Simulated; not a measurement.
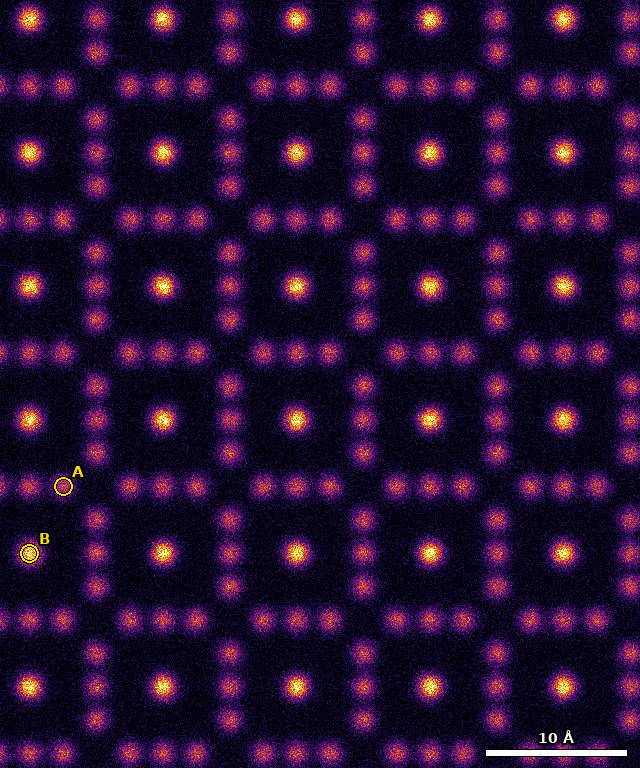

Dark-field STEM-like image of Cs (Pm-3n, No. 223) along [001]. Simulated incoherent Z contrast: every atom adds Z^1.7 spread by a probe of 1.30 Å full width; channelling and multiple scattering are left out. The probe carries 25 % of its weight in a tail 2.5 times as wide. Shot noise was added. Structure: coordinates from a relaxation with DFT PBEsol, scalar-relativistic, plane waves, PAW.

Space group Pm-3n (No. 223). a = 9.596 Å, b = 9.596 Å, c = 9.596 Å, α = 90.00°, β = 90.00°, γ = 90.00°
```
atom  site  symmetry       x       y       z
  Cs    6d     -4m.2  0.0000  0.2500  0.5000
  Cs    2a      m-3.  0.5000  0.5000  0.5000
```

**What lies under each ring?**

A: Cs (1 Cs per 9.60 Å along the beam; about 50 % of the brightest peak). B: Cs (2 Cs per 9.60 Å along the beam; the brightest kind). Brightness is counted from the darkest point of the image.

Cost: the PBEsol cell relaxation behind this (8 atoms in its input) took 1.9 min of wall time on one thread (processor not recorded). The program was a development build.
